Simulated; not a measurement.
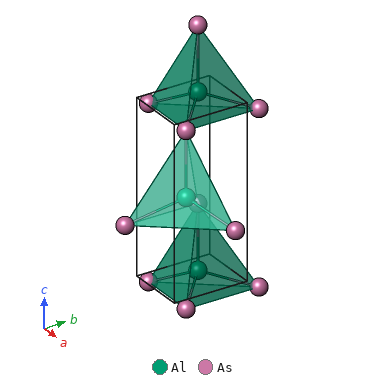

System: AlAs, space group P6_3mc (No. 186). The picture shows the cell.

The given structure:
```
CELL_PARAMETERS angstrom
4.00239 0.00000 0.00000
-2.00120 3.46617 0.00000
0.00000 0.00000 6.57780
ATOMIC_POSITIONS crystal
Al 0.33333 0.66667 0.00068
Al 0.66667 0.33333 0.50068
As 0.33333 0.66667 0.37532
As 0.66667 0.33333 0.87532
```

How it was computed, with an electronic-structure code: deformation of a crystal at fixed volume, lengths along the axis scaled against those across it, fractional coordinates fixed, by plane-wave density functional theory with PAW datasets, free energies less that of the undisturbed cell, pressure positive in compression; scalar-relativistic. Level: PBE, no spin polarisation.

```csv
setting,value
wave cutoff,420 eV
k mesh,6×6×4
occupations,Gaussian
smearing width,0.05 eV
k shift,"(0, 0, 0) (mesh steps)"
start,as given
path,axial
axis direction,"(0, 0, 1) (Cartesian unit vector)"
```

Predict the energy change and pressure against relative axial ratio. The relative axial ratio takes the values 0.80, 0.85, 0.92, 0.96, 1.00, 1.05, 1.10, 1.20, 1.30.

The energy change is 459 meV/atom at relative axial ratio 0.80 and 414 meV/atom at 1.30; the lowest computed point is at relative axial ratio 1.00 (0 meV/atom). The pressure goes from 8.501 GPa at relative axial ratio 0.80 to 8.218 GPa at 1.30, not monotonically, with a low of 2.113 GPa at 1.00.

```
axial ratio relative to the start  energy change (meV/atom)  pressure (GPa)
                             0.80                       459           8.501
                             0.85                       231           5.393
                             0.92                        56           2.937
                             0.96                        13           2.306
                             1.00                         0           2.113
                             1.05                        18           2.365
                             1.10                        65           3.043
                             1.20                       217           5.293
                             1.30                       414           8.218
```

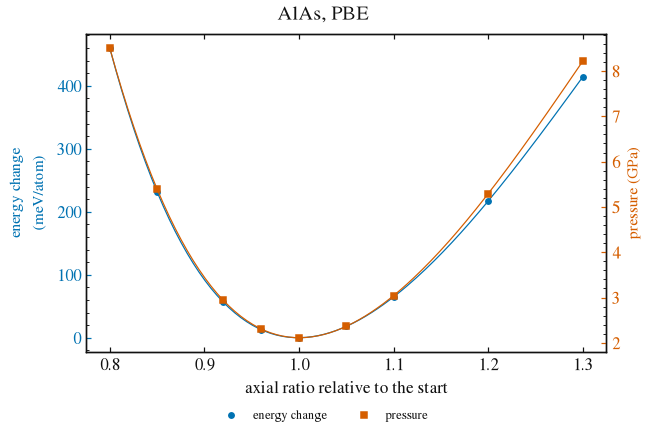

Keep in mind: coarse k mesh; gap closes along the scan on a mesh chosen for the insulator; reference crystal is not relaxed; the atomic fractions, and in a volume scan the shape, are frozen while scaling, which makes layered, chain and framework solids too stiff.

Cost: 9 of the runs behind this (PBE single point; inputs of 4 atoms) took 4.2 to 7 s of wall time each (median 5.4 s), on one thread of Intel Xeon at 2.5 GHz (Skylake/Cascade Lake). Launch command: `dft run input.yaml --threads 1 --pin off --max-ram 2560MiB --backend cpu --events-out ev --progress --plain --runs-dir out`. The hosts were shared with other jobs. The program was a development build.
